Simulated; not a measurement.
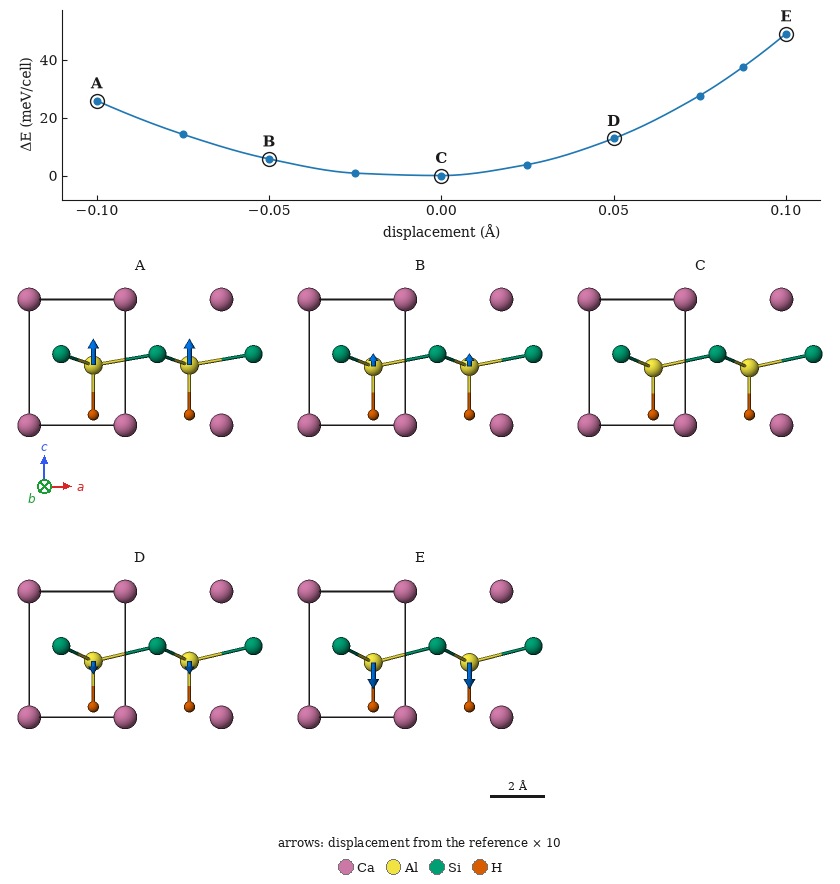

Energy scan for solid CaAlSiH (P3m1), in which the whole Al sublattice is shifted rigidly, towards the nearest copy of atom 4 (H) at 1.754 Å, all else fixed. The lettered frames are marked on the plot. The picture is a ball-and-stick view of the cell of the calculation, repeated 2 × 2 × 1 with one cell outlined, seen along the b axis. Blue arrows: displacements from the reference.

Computed with DFT PBEsol, scalar-relativistic, plane waves, PAW. (plane-wave cutoff 420 eV; k-point mesh 9 × 9 × 8; occupations gaussian; smearing width 0.03 eV; no spin polarisation). Energies (free energies at the smearing named) are counted from the cell as listed in its source, which wasn't relaxed.

> What does the scan show?

Of the computed points the lowest is at the displacement 0.00 Å, 0.0 meV/cell. At the ends of the scan the energy is 25.8 meV/cell (−0.10 Å) and 49.0 meV/cell (0.10 Å). The curvature at zero is about 7.4 eV/Å² per cell. The well is lopsided: at ±0.1000 Å the energy is 1.9 times higher on the positive side. At the highest point the shortest interatomic distance is 1.65 Å, against 1.75 Å in the reference. The distortion keeps the space group P3m1.

The computed points:

| displacement (Å) | ΔE (meV/cell) |
| --- | --- |
| −0.1000 | 25.8 |
| −0.0750 | 14.2 |
| −0.0500 | 5.7 |
| −0.0250 | 0.8 |
| 0.0000 | 0.0 |
| 0.0250 | 3.8 |
| 0.0500 | 12.8 |
| 0.0750 | 27.7 |
| 0.0875 | 37.5 |
| 0.1000 | 49.0 |

Run times: 10 of the runs behind this (PBEsol single point; inputs of 4 atoms) took 7.1 to 8.2 s of wall time each (median 7.7 s), on one thread (processor not recorded). The program was a development build.
